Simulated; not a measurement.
Start from this file.

```yaml
crystal:
  lattice:
    - [2.86838, 0.00000, 0.00000]
    - [0.00000, 2.50229, 0.00000]
    - [0.00000, 0.00000, 6.18013]
  atoms:
    - { symbol: Be, position: [0.50000, 0.50000, 0.48712] }
    - { symbol: F, position: [0.00000, 0.00000, 0.43776] }
    - { symbol: F, position: [0.50000, 0.50000, 0.20012] }
    - { symbol: Be, position: [0.50000, 0.00000, 0.98712] }
    - { symbol: F, position: [0.00000, 0.50000, 0.93776] }
    - { symbol: F, position: [0.50000, 0.00000, 0.70012] }
```

### What crystal do these data define?

Composition: BeF$_{2}$. The symmetry is that of Amm2 (No. 38), on a base-centred orthorhombic lattice. The cell holds 6 atoms (2 Be, 4 F), Z = 2. Each Be atom has seven F at 1.77 to 1.93 Å around it. F takes two kinds of site: 2a with four Be in a distorted square planar arrangement at 1.93 Å; 2b with three Be at 1.77 to 1.82 Å. The bonds build a three-dimensional framework.

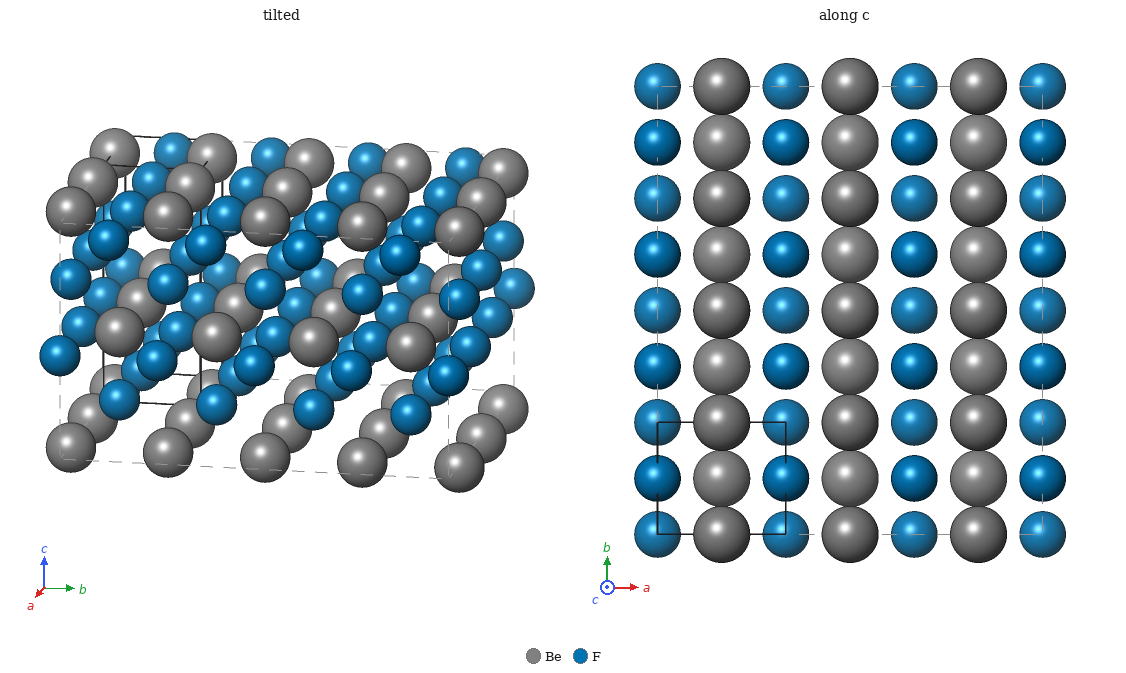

Spheres-only drawing of the structure, looking slightly off an axis and along the c axis. The solid frame is a single conventional unit cell within a 3×4×1 block. Colours: beryllium grey, fluorine blue.

Starting structure: a structure listed in the Materials Project, with elements exchanged, so it need not be a known form of the compound. The cell was then strained or its atoms displaced on purpose. An electronic-structure calculation with the program was run on it.

At this level of theory the cell isn't at rest (compressed, at 9 GPa and force components up to 0.7 eV/Å), so its distances can differ from those at equilibrium, the more so the softer the solid.

Run time: the PBE single point behind this (3 atoms in its input) took 7.2 s of wall time on one thread (processor not recorded). The command was `dft run input.yaml --threads 1 --pin off --max-ram 1331MiB --backend cpu --events-out ev --progress --plain --runs-dir out`. The program was a development build.
